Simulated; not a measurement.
Run report: ZrO2, field-gradient calculation (part 1 of 2)

The run: field-gradient calculation of ZrO2 (Pbca, 24 atoms in the cell). Method and program: DFT, r2SCAN, plane-wave PAW, default files, scalar-relativistic, no spin polarisation.

The structure derives from a Materials Project entry. It belongs to a series of runs on one base structure; here: functional r2SCAN.

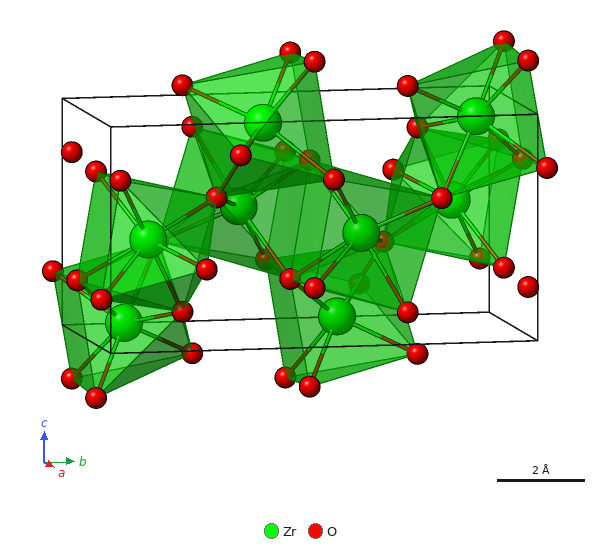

Fig. 1: The structure as given in the input (polyhedral view of the cell of the calculation, seen slightly off an axis; polyhedra are completed across the faces of the cell).

### Results in brief

```csv
quantity,value
outcome,converged
space group (tolerance 0.01 Å),Pbca (61)
electrons treated,192
free energy,−42705.4984 eV
Fermi energy,12.901 eV
gap on the k-point mesh,4.29 eV
pressure,−0.12 GPa
field gradient V_zz (10²¹ V/m²),"Zr 5.06, Zr 5.06, Zr 5.06, Zr 5.06, Zr 5.06, Zr 5.06, Zr 5.06, Zr 5.06 (the first 8 of 24 sites)"
largest force (length of the vector),0.026 eV/Å
hardware,"1 thread of Arm Neoverse V1, 24 GiB of memory available, shared host"
wall time,2.3 min
peak memory,1.3 GiB
```

Warnings of the run: the field gradients leave out spin–orbit coupling.

### Input file
```yaml
crystal:
  lattice:
    - [5.09812992, 0.0, 0.0]
    - [0.0, 10.09309041, 0.0]
    - [0.0, 0.0, 5.2714405]
  atoms:
    - { symbol: Zr, position: [0.75305001, 0.38445084, 0.96589942] }
    - { symbol: Zr, position: [0.24694999, 0.88445084, 0.53410058] }
    - { symbol: Zr, position: [0.74694999, 0.61554916, 0.46589942] }
    - { symbol: Zr, position: [0.25305001, 0.11554916, 0.03410058] }
    - { symbol: Zr, position: [0.24694999, 0.61554916, 0.03410058] }
    - { symbol: Zr, position: [0.75305001, 0.11554916, 0.46589942] }
    - { symbol: Zr, position: [0.25305001, 0.38445084, 0.53410058] }
    - { symbol: Zr, position: [0.74694999, 0.88445084, 0.96589942] }
    - { symbol: O, position: [0.62780946, 0.28992049, 0.62528853] }
    - { symbol: O, position: [0.37219054, 0.78992049, 0.87471147] }
    - { symbol: O, position: [0.87219054, 0.71007951, 0.12528853] }
    - { symbol: O, position: [0.12780946, 0.21007951, 0.37471147] }
    - { symbol: O, position: [0.37219054, 0.71007951, 0.37471147] }
    - { symbol: O, position: [0.62780946, 0.21007951, 0.12528853] }
    - { symbol: O, position: [0.12780946, 0.28992049, 0.87471147] }
    - { symbol: O, position: [0.87219054, 0.78992049, 0.62528853] }
    - { symbol: O, position: [0.99745835, 0.47759205, 0.26122845] }
    - { symbol: O, position: [0.00254165, 0.97759205, 0.23877155] }
    - { symbol: O, position: [0.50254165, 0.52240795, 0.76122845] }
    - { symbol: O, position: [0.49745835, 0.02240795, 0.73877155] }
    - { symbol: O, position: [0.00254165, 0.52240795, 0.73877155] }
    - { symbol: O, position: [0.99745835, 0.02240795, 0.76122845] }
    - { symbol: O, position: [0.49745835, 0.47759205, 0.23877155] }
    - { symbol: O, position: [0.50254165, 0.97759205, 0.26122845] }
kpoints:
  mp_grid: { grid: [5, 3, 4] }
scf:
  occupations: { method: fermi_dirac, width: 0.02 }
hamiltonian:
  xc: r2scan
  pseudopotentials: { kind: paw }
output:
  forces: true
  stress: true
  populations: true
  efg:
    quadrupole_moments_barn: { Zr: -0.176, O: -0.02558 }
    contact_densities: true
```

Launched with:
```bash
dft run input.yaml --threads 1 --pin off --max-ram 2560MiB --backend cpu --events-out ev --progress --plain --runs-dir out
```

### Output
```
Zr: output.efg is read without spin–orbit coupling, which moves field gradients at and beside such atoms by some per cent and up to a factor of two; PAW files take it under magnetization.noncollinear and magnetization.spin_orbit
Engine: dft, aarch64-unknown-linux-gnu
Pseudopotentials: kind: paw
Pseudopotential: Zr, paw, valence charge 12, recommended cutoff 500 eV (meta_gga), Zr.paw
Pseudopotential: O, paw, valence charge 6, recommended cutoff 500 eV (meta_gga), O.paw
Functional definition: r2SCAN
  parameter k0 = 0.174
  parameter k1 = 0.065
  parameter a1 = 4.9479
  exchange = r2scan_x(k0 = k0, k1 = k1, a1 = a1)
  correlation = r2scan_c
Crystal: 24 atoms, lattice volume = 271.247 Å³
Basis set: ecut = 500 eV, 6925 PW (Γ), exchange–correlation on 160×300×160 points (64 copies of the dense FFT grid, shifted against one another)
Bands: 120, of which v1, the nominal top of the filled ones, is band 96 counted from 1 (95 counted from 0)
Symmetry: 8 space group operations
Space group: Pbca (ITA 61), of the structure as read, at distance tolerance 6.5e-5 Å
k-points: 18 of 60
Non-local potential: Zr, projectors of the file, l = 0: 3, l = 1: 2, l = 2: 2, l = 3: 2
Non-local potential: O, projectors of the file, l = 0: 2, l = 1: 2, l = 2: 1
PAW form: soft (Blöchl's): semilocal exchange-correlation on the pseudo side does not see the compensation charge
PAW frozen core: Zr, regenerated for the run's functional (the file was generated under x = pbe(κ = 0.804, μ = 0.2195149727645171), c = pbe(β = 0.06672455060314922))
PAW frozen core: O, regenerated for the run's functional (the file was generated under x = pbe(κ = 0.804, μ = 0.2195149727645171), c = pbe(β = 0.06672455060314922))
PAW one-centre angular grid: Zr, 590 points (default); XC on 160 Gauss nodes
PAW one-centre angular grid: O, 302 points (default); XC on 160 Gauss nodes
Initial density: superposition of atomic densities (neutral atoms: chi_scale 0, normalization atom), corrected by the library's trained network
Initial wavefunctions: pseudopotential atomic-orbital guess
Functional: x = r2scan, c = r2scan; τ floored in thin density (d = 2e-4 eV/Å³)
SCF iter   1: F=—  HF=-42705.065468 eV  |F-HF|=—  |Δ(HF+E_count)|=         —  Δρ=1.51e-2  dr2=7.60e-1  dr2_τ=1.47e0  ethr=1.77e-3  ⟨swp⟩=5.9  Hψ=7502  notcnv=0  defer=131
preconditioner: auto → Resta (q_TF=auto, 2.576 Å⁻¹)  ε∞=3.8  [insulator: Δε(μ)=4.652 eV  Ē_g=17.775 eV  σ=0.020 eV  W_gap=1.00  n_scr=76 (ndim 8)  ℏωp=29.9 eV  f_vac=0.000  D(μ)=0.00/eV (n_scr^D=0)  ε∞_Penn≈3.8]
SCF iter   2: F=—  HF=-42705.501539 eV  |F-HF|=—  |Δ(HF+E_count)|=   4.36e-1  Δρ=6.88e-3  dr2=5.81e-2  dr2_τ=2.85e-2  ethr=3.96e-4  ⟨swp⟩=2.1  Hψ=3706  notcnv=0  defer=311
SCF iter   3: F=—  HF=-42705.498836 eV  |F-HF|=—  |Δ(HF+E_count)|=   2.70e-3  Δρ=2.91e-3  dr2=1.26e-2  dr2_τ=1.67e-3  ethr=3.03e-5  ⟨swp⟩=2.8  Hψ=3692  notcnv=0  defer=311
SCF iter   4: F=—  HF=-42705.498876 eV  |F-HF|=—  |Δ(HF+E_count)|=   3.99e-5  Δρ=6.63e-4  dr2=7.42e-4  dr2_τ=1.62e-4  ethr=6.56e-6  ⟨swp⟩=2.0  Hψ=3291  notcnv=0  defer=311
SCF iter   5: F=—  HF=-42705.498918 eV  |F-HF|=—  |Δ(HF+E_count)|=   4.13e-5  Δρ=2.20e-4  dr2=1.04e-4  dr2_τ=2.04e-5  ethr=3.87e-7  ⟨swp⟩=2.0  Hψ=3001  notcnv=0  defer=311
SCF iter   6: F=—  HF=-42705.498938 eV  |F-HF|=—  |Δ(HF+E_count)|=   1.99e-5  Δρ=5.51e-5  dr2=6.76e-6  dr2_τ=6.75e-7  ethr=5.44e-8  ⟨swp⟩=2.0  Hψ=2714  notcnv=0  defer=311
SCF iter   7: F=—  HF=-42705.498370 eV  |F-HF|=—  |Δ(HF+E_count)|=   5.68e-4  Δρ=1.38e-5  dr2=5.31e-7  dr2_τ=4.04e-8  ethr=3.52e-9  ⟨swp⟩=2.0  Hψ=3592  notcnv=0  defer=311
SCF iter   8: F=-42705.498370 eV  HF=-42705.498370 eV  |F-HF|=1.22e-9  |Δ(HF+E_count)|=   3.33e-8  Δρ=1.36e-6  dr2=4.95e-9  dr2_τ=9.06e-10  ethr=5.21e-11  ⟨swp⟩=11.6  Hψ=9434  notcnv=0
SCF 1 converged in 8 iterations: F = -42705.498370 eV  dr2 = 4.95e-9
  greatest PAW one-centre occupation: 0.990 electrons in one spin orbital (limit 2), on the Zr atom at site 7 (counted from 0), in its partial waves of l = 1
```

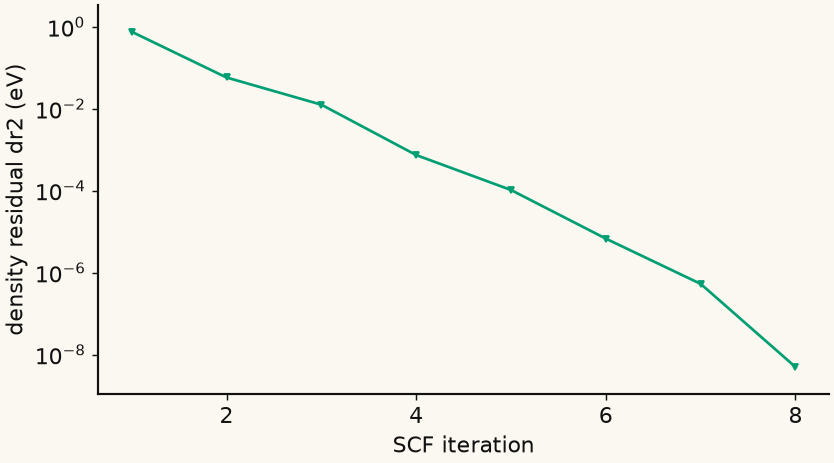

Fig. 2: Convergence of the self-consistent field: density residual dr2 against the SCF iteration. The residual falls at every step.

```
SCF converged after 8 iterations
Free energy (F): -42705.498370 eV
Harris-Foulkes:  -42705.498370 eV  (|F-HF|=1.22e-9)
Internal energy: -42705.498370 eV  (E = F + TS)
E sigma→0 (E₀):  -42705.498370 eV
Fermi energy:    12.900760 eV
--- Per-component energies (eV) ---
  E_band       = -758.412260
  E_kinetic    = 5510.423095
  E_local      = -9406.654251  (includes V_loc(G=0)·N_el)
  E_nonlocal   = 1356.283054
  E_hartree    = 3102.729609
  E_xc         = -2443.112240
  E_vxc        = -3408.921502  (∫ρ·V_xc dr)
  E_paw        = -26316.527749  (= ΣΔE_a)
  E_vpaw       = -1222.427430  (= ΣTr[D̂ρ^β])
  E_aug_tail   = 0.016815  (compensation charges beyond the density's cutoff)
  E_vtau       = 207.404713  (kinetic-family band-sum trace: ∫τ·v_τ [+ j·A + Jᵃ·Aᵃ] dr)
  E_ewald      = -14506.827714
  E_core_change = -1.828988  (= ΣΔE_core)
  E_smearing   = -0.000000  (= −TS)
  E_closure    = -0.000000  (closes the sum)
  Σ components = -42705.498370   (vs F -42705.498370, Δ=0.00e0)
--- Forces (eV/Å), atoms counted from 1 ---
  atom   1  Zr    -0.00926388    -0.00400101    -0.00563328
  atom   2  Zr     0.00926388    -0.00400101     0.00563328
  atom   3  Zr     0.00926388     0.00400101    -0.00563328
  atom   4  Zr    -0.00926388     0.00400101     0.00563328
  atom   5  Zr     0.00926388     0.00400101     0.00563328
  atom   6  Zr    -0.00926388     0.00400101    -0.00563328
  atom   7  Zr    -0.00926388    -0.00400101     0.00563328
  atom   8  Zr     0.00926388    -0.00400101    -0.00563328
  atom   9  O      0.01042404    -0.02299375     0.00652914
  atom  10  O     -0.01042404    -0.02299375    -0.00652914
  atom  11  O     -0.01042404     0.02299375     0.00652914
  atom  12  O      0.01042404     0.02299375    -0.00652914
  atom  13  O     -0.01042404     0.02299375    -0.00652914
  atom  14  O      0.01042404     0.02299375     0.00652914
  atom  15  O      0.01042404    -0.02299375    -0.00652914
  atom  16  O     -0.01042404    -0.02299375     0.00652914
  atom  17  O      0.00962851     0.01235135     0.00398113
  atom  18  O     -0.00962851     0.01235135    -0.00398113
  atom  19  O     -0.00962851    -0.01235135     0.00398113
  atom  20  O      0.00962851    -0.01235135    -0.00398113
  atom  21  O     -0.00962851    -0.01235135    -0.00398113
  atom  22  O      0.00962851    -0.01235135     0.00398113
  atom  23  O      0.00962851     0.01235135    -0.00398113
  atom  24  O     -0.00962851     0.01235135     0.00398113
  max |Σ_I F_I| component: 1.39e-17 eV/Å
--- Stress (GPa, compression-positive) ---
       -0.029382       0.000000       0.000000
        0.000000      -0.169126       0.000000
        0.000000       0.000000      -0.156980
  P = ⅓ Tr σ = -0.1185 GPa (-1.185 kbar)
```
